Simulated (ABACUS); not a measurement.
## A series of single points on CdS

System: CdS (F-43m, 2 atoms in the cell).
Method: Kohn-Sham DFT of a periodic cell, PBEsol, PseudoDojo NC SR 0.4.1 PBEsol standard, no spin polarisation (ABACUS 3.10.1).

The 7 runs differ only in the geometry, by an even scaling of the cell at fixed fractional positions. The structure derives from an entry of the Crystallography Open Database.

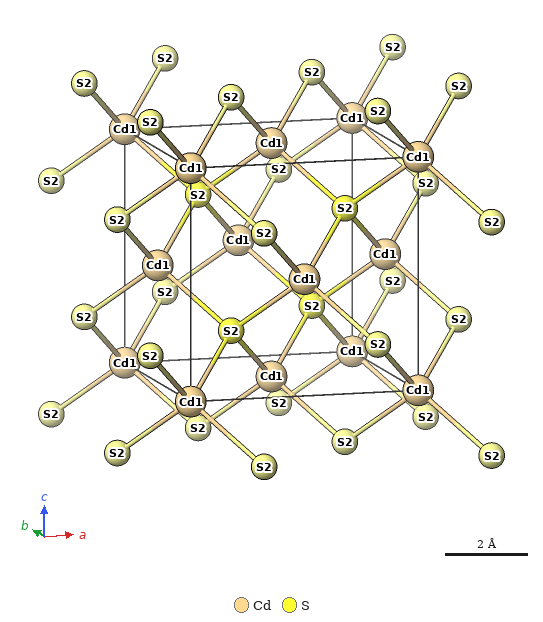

Figure 1. The structure of run 4 (ball-and-stick view of the cell 4 times as large as that of the calculation, set on its symmetry axes, seen slightly off an axis; neighbours outside the cell are drawn fainter; atoms are numbered from 1 in the order of the input). An atom can appear more than once, as a periodic image.

### The input of run 4
```
INPUT_PARAMETERS
suffix              CdS
calculation         scf
basis_type          pw
pseudo_dir          ./
symmetry            1
dft_functional      pbesol
ecutwfc             103
pseudo_rcut         7
nspin               1
nbands              17
ks_solver           dav
smearing_method     fd
smearing_sigma      0.00367493
scf_thr             1e-08
scf_nmax            100
mixing_type         broyden
mixing_beta         0.7
cal_force           1
cal_stress          1
kpar                4
```

### File STRU of run 4
```
ATOMIC_SPECIES
Cd 112.4140 Cd.upf
S 32.0600 S.upf

LATTICE_CONSTANT
1.8897261246

LATTICE_VECTORS
0.0000000000 2.9165000000 2.9165000000
2.9165000000 0.0000000000 2.9165000000
2.9165000000 2.9165000000 0.0000000000

ATOMIC_POSITIONS
Direct

Cd
0.0
1
0.0000000000 0.0000000000 0.0000000000 1 1 1

S
0.0
1
0.7500000000 0.7500000000 0.7500000000 1 1 1
```

### File KPT of run 4
```
K_POINTS
0
Gamma
8 8 8 0 0 0
```

Command:
```bash
OMP_NUM_THREADS=1 mpirun -np 4 abacus > log
```

Lattice vectors (Å) and fractional positions of run 4:
```
   0.000000    2.916500    2.916500
   2.916500    0.000000    2.916500
   2.916500    2.916500    0.000000
Cd  0.000000  0.000000  0.000000
S   0.750000  0.750000  0.750000
```

Run 3 differs from it as follows:
```diff
-0.0000000000 2.9165000000 2.9165000000
-2.9165000000 0.0000000000 2.9165000000
-2.9165000000 2.9165000000 0.0000000000
+0.0000000000 2.8969255847 2.8969255847
+2.8969255847 0.0000000000 2.8969255847
+2.8969255847 2.8969255847 0.0000000000
```

### Results, with one run withheld

```tsv
run	volume per atom (Å³)	free energy per atom, from the lowest run given (meV)	pressure (GPa)	gap on the mesh (eV)
1	23.319	17.07	4.09	1.13
2	23.815	6.85	2.49	1.09
3	24.312	?	?	?
4	24.808	0.00	−0.23	1.00
5	25.304	2.42	−1.37	0.96
6	25.800	8.21	−2.40	0.92
7	26.296	16.98	−3.31	0.88
```

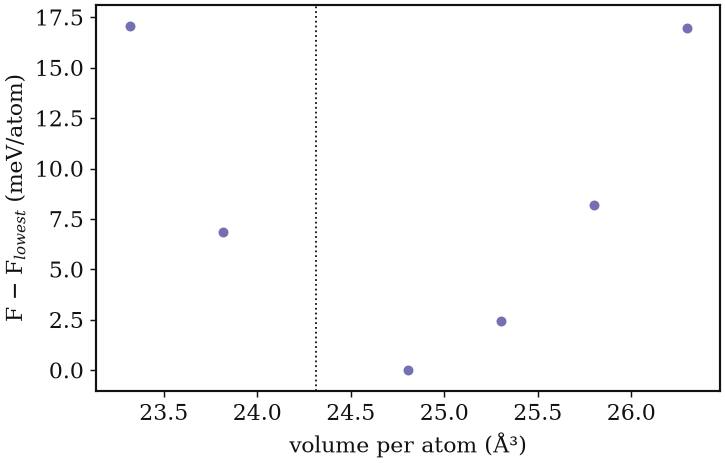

Figure 2. Free energy per atom of the runs given; the dotted line marks run 3.

Fit the runs given and predict run 3.

A cubic polynomial in V^(−2/3) (the Birch–Murnaghan form), fitted to the 6 runs given, misses them by at most 0.01 meV per atom. With x = V^(−2/3) − 0.11742 Å⁻², it reads F = 0.070595 − 617.66 x + 7.6594e+05 x² + 1.927e+06 x³ (meV per atom). At run 3 it gives 1.32 meV per atom, and the run itself gives 1.33. The slope of the fit gives a pressure −dF/dV of 1.08 GPa there, and the run prints 1.05 GPa. The fit has its minimum at 24.726 Å³ per atom, where V d²F/dV² gives 61.4 GPa: the bulk modulus at this level, since symmetry fixes the shape and the positions. The gap on the mesh goes, without turning, from 1.13 eV in run 1 to 0.88 eV in run 7; run 3 has 1.04 eV. These are gaps of this functional on this mesh, which can miss the band edges; they aren't the measured gap.

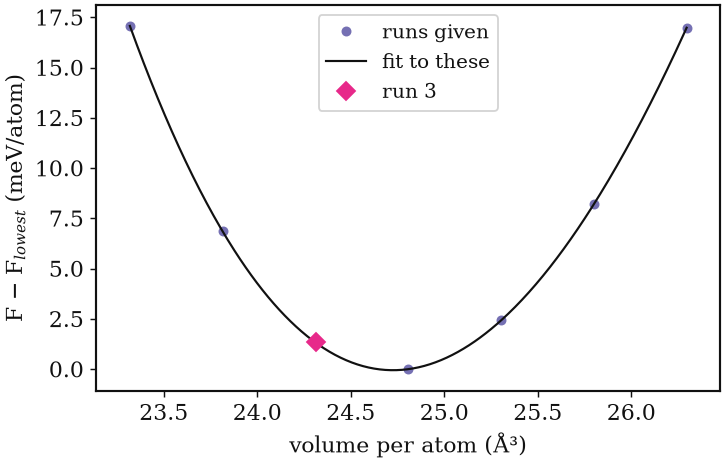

Figure 3. The fit and the withheld run.

### Some lines of the output (run 3)
```
[...]
                             Volume (A^3) = 48.623
 E_Fermi        0.5376346316         7.3148944314
 E_Fermi        0.5762267381         7.8399669782
 E_Fermi        0.5670011963         7.7144470423
 E_Fermi        0.5666639116         7.7098580493
 E_Fermi        0.5675282559         7.7216180568
 E_Fermi        0.5677756296         7.7249837486
 E_Fermi        0.5677623549         7.7248031366
 E_KS(sigma->0) -372.5417600307      -5068.6906793667
 E_Fermi        0.5677713639         7.7249257103
 final etot is -5068.6906795 eV
 EFERMI = 7.7249257103 eV
 TOTAL-PRESSURE: 10.548715 KBAR
 !FINAL_ETOT_IS -5068.6906795102549950 eV
```

Time and hardware: 7 timed runs behind this (PBEsol equation of state; inputs of 2 atoms) took 9.5 to 13 s of wall time each (median 12 s), on 4 MPI ranks of Intel Xeon 6975P-C (Granite Rapids). The hosts were shared with other jobs.
